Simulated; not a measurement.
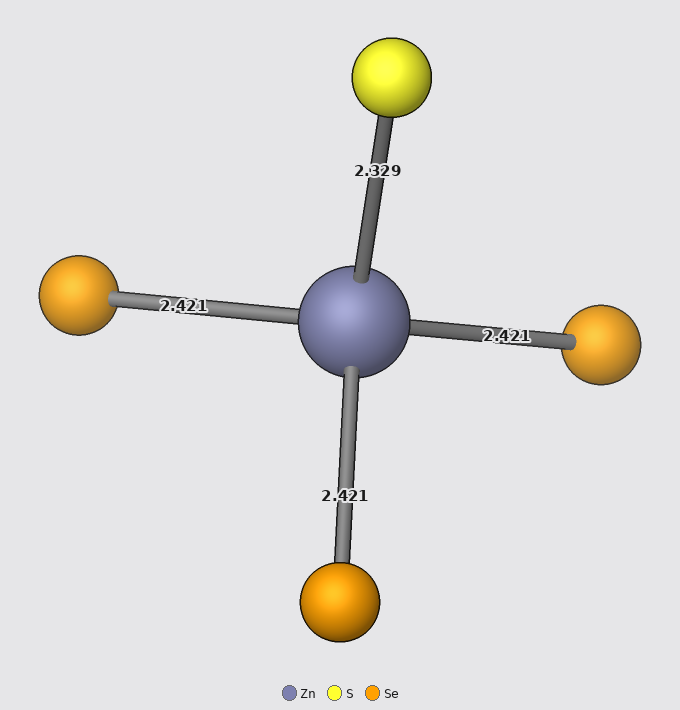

The surroundings of site Zn1 (at 0.000, 0.000, 0.004) in Zn2SeS (R3m), with bond lengths in Å.

Origin of the cell: the input geometry of an electronic-structure calculation (not necessarily at equilibrium).

```xyz
12
Lattice="3.9075 0.0000 0.0000 -1.9537 3.3840 0.0000 0.0000 0.0000 19.1510" Properties=species:S:1:pos:R:3 pbc="T T T"
Zn    0.0000    0.0000    0.0717
Zn    0.0000    2.2560    3.1225
Se    0.0000    2.2560    5.5766
S     0.0000    0.0000    2.4006
Zn    1.9537    1.1280    6.4554
Zn    0.0000    0.0000    9.5061
Se    0.0000    0.0000   11.9603
S     1.9537    1.1280    8.7842
Zn    0.0000    2.2560   12.8390
Zn    1.9537    1.1280   15.8898
Se    1.9537    1.1280   18.3439
S     0.0000    2.2560   15.1679
```

Bond valence s = exp((R0 − d)/b), R0 fitted to published crystal structures with b = 0.37 Å; R0 in Å: Zn2+–S 2.088; Zn2+–Se 2.221.

Question: Calculate the bond-valence sum of Zn1 from the bonds drawn.

Answer: 1 × 0.521 + 3 × 0.582 = 2.27 v.u., against a formal valence of 2: overbonded (bonds short for this ion) by 0.27.

Question: And over the whole structure?

Answer:
```tsv
site	x, y, z	formal valence	bond-valence sum	difference
Zn1	0.000, 0.000, 0.004	+2	2.28	0.28
Zn2	0.333, 0.667, 0.163	+2	1.96	-0.04
Se1	0.333, 0.667, 0.291	−2	2.30	0.30
S1	0.000, 0.000, 0.125	−2	1.94	-0.06
```

These sums include all anions within 5 Å. The global instability index (root mean square of the differences over all atoms) is 0.21 v.u.: above 0.2, which by the usual rule of thumb marks a strained structure, or a parameter that doesn't suit the bond. The cell was not relaxed for this table, and a volume that is off by a few per cent shifts all sums together.

Cost: the PBE single point behind this (4 atoms in its input) took 13 s of wall time on 2 threads (processor not recorded). The program was a development build.
